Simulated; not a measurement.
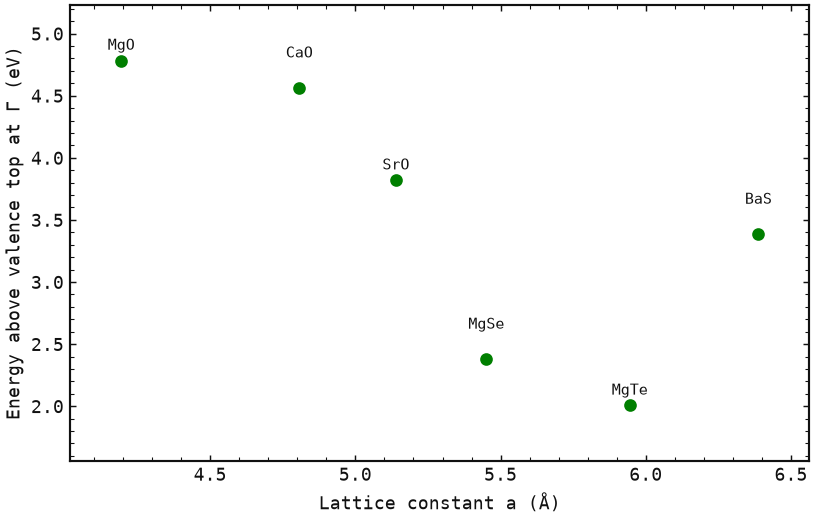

Lowest conduction level at Γ, counted from the valence-band top at Γ, for six rocksalt crystals against the lattice constant, each in its database cell. All by the program with LDA, without spin-orbit coupling, no moments; potentials: built-in PAW (MgO, CaO and MgTe); built-in PAW set (SrO, MgSe and BaS).

> Does the value at Γ follow the lattice constant?

Loosely: it tends to fall by about 1.0 eV per Å (correlation −0.73). More than one element changes from compound to compound, so size isn't the only cause. The lowest value is 2.01 eV (MgTe) and the highest 4.78 eV (MgO).

```csv
compound,a (Å),k mesh,Γ (eV),smallest gap found (eV)
MgO,4.194,11×11×11,4.78,4.78
CaO,4.807,10×10×10,4.56,3.49
SrO,5.140,8×8×8,3.82,3.16
MgSe,5.451,8×8×8,2.38,1.66
MgTe,5.945,8×8×8,2.01,0.36
BaS,6.388,8×8×8,3.38,2.01
```

The PAW data sets were made with another functional. LDA, GGA and most meta-GGA functionals understate gaps. Spin-orbit coupling is left out, which matters for Ba, Te and Se. MgO and CaO: the cell is a database's computed one. The usual form of MgTe is wurtzite or NiAs-type. The cells aren't all at rest for this functional, so they lie at different pressures. In CaO, SrO, MgSe, MgTe and BaS the smallest gap lies off the points plotted.

Cost: 6 timed runs behind this (inputs of 2 atoms) took 1.1 to 4 s of wall time each (median 3 s), on 1 to 2 threads of various AMD EPYC, Arm Neoverse and Intel Xeon processors (where recorded). Some hosts were shared, so the times are rough. The program was a development build.
